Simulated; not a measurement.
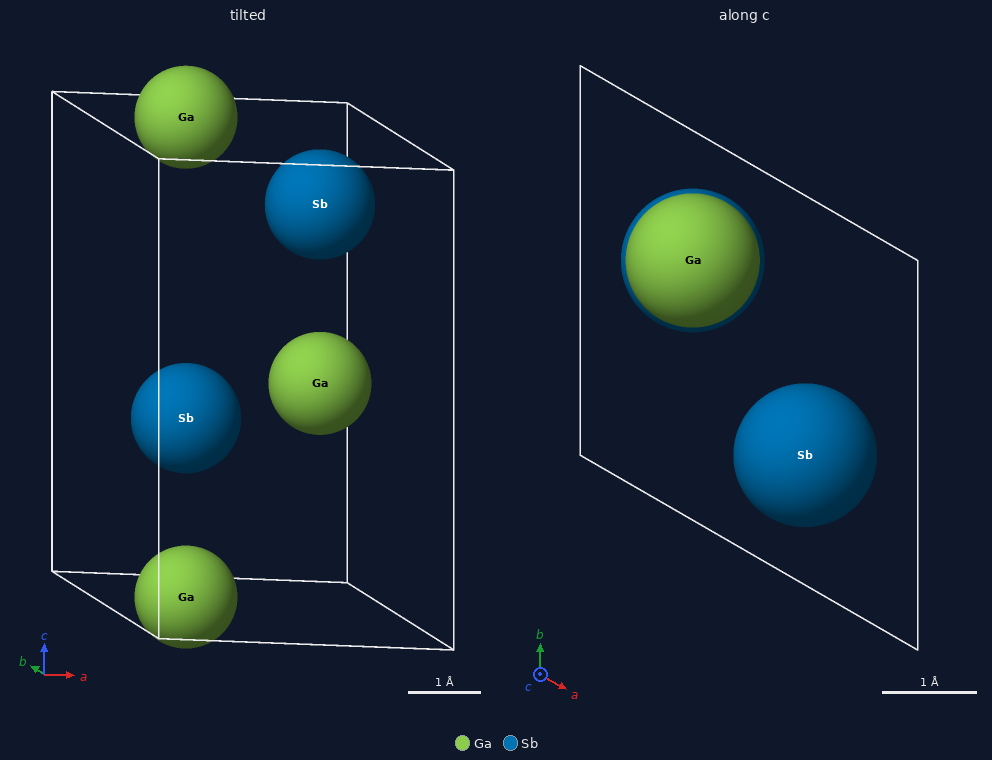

View slightly off an axis and along the c axis, drawn as a spheres-only model. Atoms at the boundary of the conventional unit cell (the box) are drawn once for each face, edge or corner they touch.

### Which compound is drawn?

GaSb. The cell holds 2 Ga, 2 Sb, counting shared atoms by their share.

### Give the crystal system and centring.

Primitive hexagonal.

### Name the space group.

P6_3mc (No. 186), with Ga on 2b and Sb on 2b.

### Name the structure type.

Wurtzite.

The initial geometry was a structure listed in the Materials Project. Earlier steps of the study may have refined or changed the cell and positions. The program was used for an electronic-structure calculation on it.

At this level of theory the cell isn't at rest (compressed, at 10 GPa), so its distances can differ from those at equilibrium, the more so the softer the solid.

The run behind this (4 atoms in its input, 3 SCF iterations) took 29 s of wall time on one thread of Intel Xeon Platinum 8488C (Sapphire Rapids), with a peak memory of 0.53 GiB. The host was shared, and the program was a development build.
